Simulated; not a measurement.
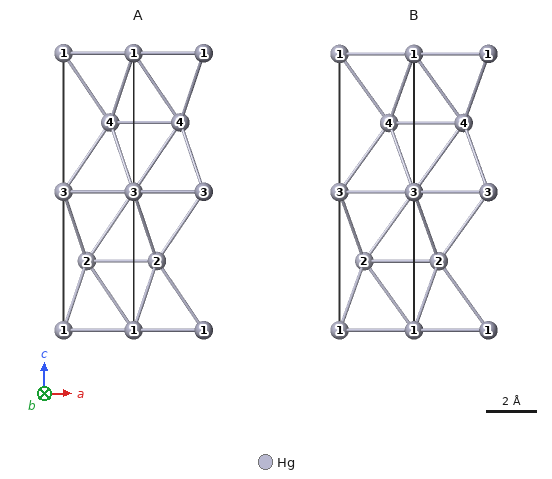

Two geometries of a crystal of Hg (built on the database structure type), drawn at one scale. One is the start of a relaxation, the other its converged end. A ball-and-stick model of the cell of the calculation, repeated 2 × 1 × 1 with one cell outlined, seen along the b axis.

Theory: DFT, PBE-D3(BJ), plane waves, PAW. (plane-wave cutoff 420 eV; k-point mesh 12 × 12 × 2; occupations fermi dirac; smearing width 0.02 eV; no spin polarisation; cell and atoms relaxed; force threshold 0.005 eV/Å)

Question: Which of the two is the end point?

Answer: Structure A is the relaxed one. No atom moves by more than 0.005 Å relative to the cell. The volume changes by −11.2 %, with a = b 3.442 → 3.239 Å (−5.9 %), c 11.062 → 11.089 Å (+0.2 %). Near-neighbour distances that change, for instance: Hg1–Hg1 3.442 → 3.239 Å, Hg1–Hg2 3.406 → 3.344 Å. The space group stays P6_3/mmc (No. 194). Over 6 accepted moves (8 points after the start) the energy falls by 68.5 meV per cell of the calculation. All forces vanish by symmetry, so only the cell relaxes. Pressure: −1.33 GPa at the start and −0.01 GPa at the end. The line search rejected the trial step at point 3 of the run, counted from 0. The SCF was repeated once at an unchanged geometry on a basis and grid sized afresh for the cell, which shifted the energy by 4.0 meV per cell of the calculation at most.

Time and hardware: the PBE-D3(BJ) relaxation behind this (4 atoms in its input) took 25 s on 2 threads of Arm Neoverse V2, with a peak memory of 0.45 GiB. Command: `dft run input.yaml --threads 2 --pin off --max-ram 2211MiB --backend cpu --events-out ev --progress --plain --runs-dir out`. The host was shared, so the time is rough. The program was a development build.
